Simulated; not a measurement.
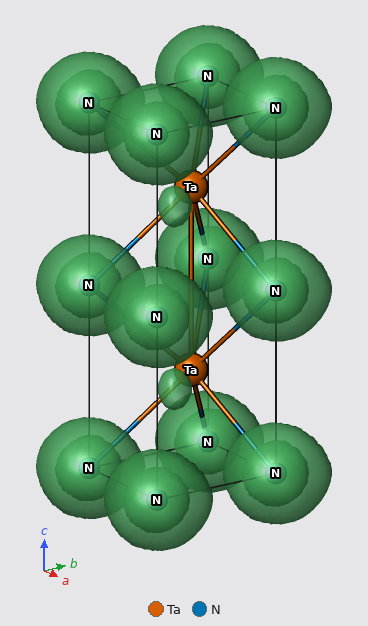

Figure 1: TaN. Isosurface of the ELF at 0.75 (green), seen slightly off an axis. Core shells and regions of very low density are left out. Sticks mark near contacts.

Space group P-6m2.

The calculation used an electronic-structure code, DFT r2SCAN, scalar-relativistic, plane waves, PAW.

Describe the localisation domains.

The surface consists of two regions wrapped around N (the valence shell of each) and two pockets between the atoms, centred on no nucleus (multi-centre or interstitial), counted in one cell of 4 atoms. Any copies at cell faces, edges or corners count once. Profiles from the grid: Ta–N (2.23 Å): the ELF peaks at about 0.80 in the valence shell of N, 0.7 Å from its nucleus, and is about 0.20 at the midpoint; no localised pair shows between them. Ta–Ta (2.88 Å): the ELF is about 0.25 at the midpoint; no localised pair shows between them.

Does the calculation give a band gap?

It has no gap at the Fermi level in this calculation; for some compounds with open d or f shells that is a failure of the functional, or of the magnetic order tried, and not a property.

Timing: the r2SCAN single point behind this (4 atoms in its input) took 36 s of wall time on one thread of Intel Xeon at 2.5 GHz (Skylake/Cascade Lake), with a peak memory of 0.5 GiB. The host was shared, and the program was a development build.
